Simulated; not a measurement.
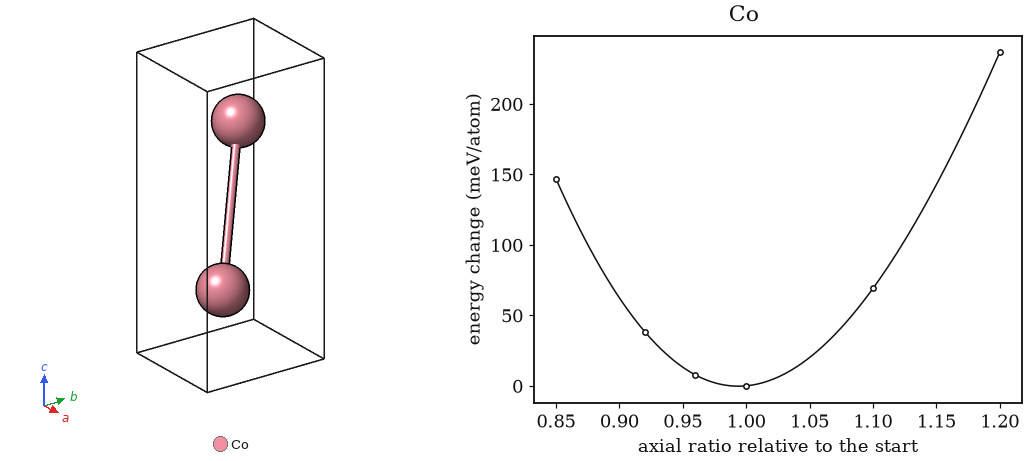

Method: deformation of a crystal at fixed volume, lengths along the axis scaled against those across it, fractional coordinates fixed, by plane-wave density functional theory with PAW datasets, free energies less that of the undisturbed cell; scalar-relativistic. Level: PBE, collinear spin.

- wave cutoff: 420 eV
- k mesh: 24×24×14
- occupations: Gaussian
- smearing width: 0.15 eV
- k shift: (0, 0, 0) (mesh steps)
- start: as given
- path: axial
- axis direction: (0, 0, 1) (Cartesian unit vector)

Starting cell:
```yaml
crystal:
  lattice:
    - [2.48736, 0.00000, 0.00000]
    - [-1.24368, 2.15412, 0.00000]
    - [0.00000, 0.00000, 4.06329]
  atoms:
    - { symbol: Co, position: [0.66667, 0.33333, 0.25986] }
    - { symbol: Co, position: [0.33333, 0.66667, 0.74014] }
```

Energy change against relative axial ratio for Co, space group P-3m1 (No. 164). The cell is drawn beside the plot.

The energy change is 147 meV/atom at relative axial ratio 0.85 and 237 meV/atom at 1.20; the lowest computed point is at relative axial ratio 1.00 (0 meV/atom).

Keep in mind: reference crystal is not relaxed; state may not be the lowest; the atomic fractions, and in a volume scan the shape, are frozen while scaling, which makes layered, chain and framework solids too stiff.

Timing: 6 of the runs behind this (PBE single point; inputs of 2 atoms) needed 43 to 55 s of wall time each (median 49 s), on one thread of Intel Xeon Platinum 8488C (Sapphire Rapids). Launch command: `dft run input.yaml --threads 1 --pin off --max-ram 2560MiB --backend cpu --events-out ev --progress --plain --runs-dir out`. The hosts were shared, so the times are rough. The program was a development build.
